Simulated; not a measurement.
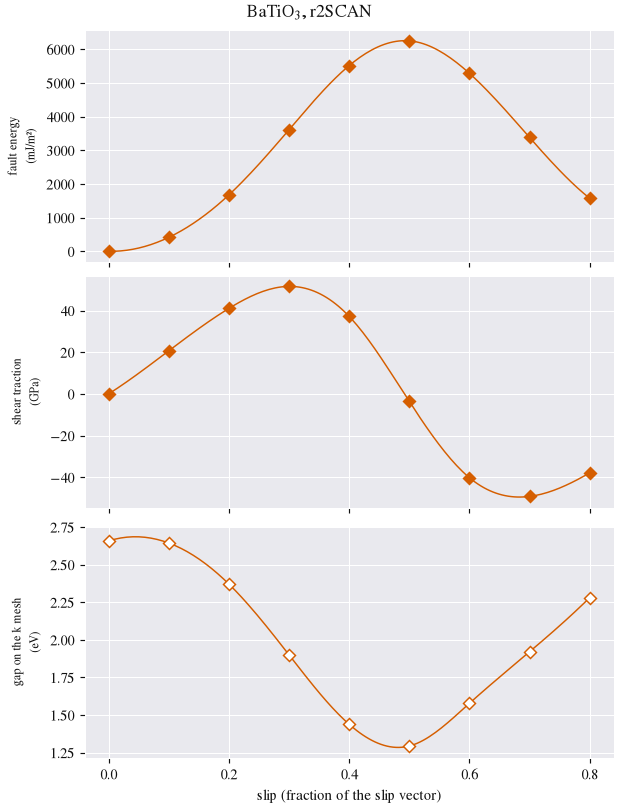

**Figure.** Fault energy, shear traction and gap on the k mesh against slip for BaTiO₃, space group Amm2 (No. 38).

The highest fault energy among the points, a lower bound to the barrier to rigid slip along this vector, is 6250 mJ/m² at slip 0.5; no local minimum, hence no metastable fault, shows among the points. The shear traction goes from 0 GPa at slip 0.0 to −38 GPa at 0.8, not monotonically, with a high of 52 GPa at 0.3 and a low of −49 GPa at 0.7. The gap on the k mesh stays open and runs from 2.658 eV at slip 0.0 to 2.281 eV at 0.8, with its least value, 1.294 eV, at 0.5. The spacing at cut is 1.95 Å.

Calculation: rigid slide of a crystal across a plane by tilting cell vector c, one fault a cell, unrelaxed, by plane-wave density functional theory with PAW datasets, free energies less that of the undisturbed cell; scalar-relativistic. Level: r2SCAN, no spin polarisation.

- wave cutoff: 500 eV
- k mesh: 6×6×2
- occupations: Gaussian
- smearing width: 0.05 eV
- k shift: (0, 0, 0) (mesh steps)
- start: relaxed
- height of the cut: 0 (fraction of cell vector c)
- slip vector: (1, 0) (multiples of cell vectors a and b)

Starting cell:
```xyz
15
Lattice="0.0000 2.8580 -2.8742 -3.9633 0.0000 0.0000 0.0000 8.5739 8.6225" Properties=species:S:1:pos:R:3 pbc="T T T"
Ba    0.0000   10.7194    5.0793
Ba    0.0000    5.0035   -0.6690
Ba    0.0000    7.8614    2.2051
Ti   -1.9817    2.1455   -0.5796
Ti   -1.9817    5.0035    2.2946
Ti   -1.9817    7.8614    5.1687
O    -3.9633    2.1455   -0.7729
O    -3.9633    5.0035    2.1013
O    -3.9633    7.8614    4.9754
O    -1.9817    0.7563    0.6456
O    -1.9817    3.6143    3.5198
O    -1.9817    6.4722    6.3939
O    -1.9817    3.5347    0.6456
O    -1.9817    6.3927    3.5198
O    -1.9817    9.2506    6.3939
```

Run times: 9 of the runs behind this (r2SCAN single point; inputs of 15 atoms) needed 41 to 58 s of wall time each (median 44 s), on 2 threads of Intel Xeon at 2.7 GHz. Launch command: `dft run input.yaml --threads 2 --pin off --max-ram 5120MiB --backend cpu --events-out ev --progress --plain --runs-dir out`. The hosts were shared with other jobs. The program was a development build.
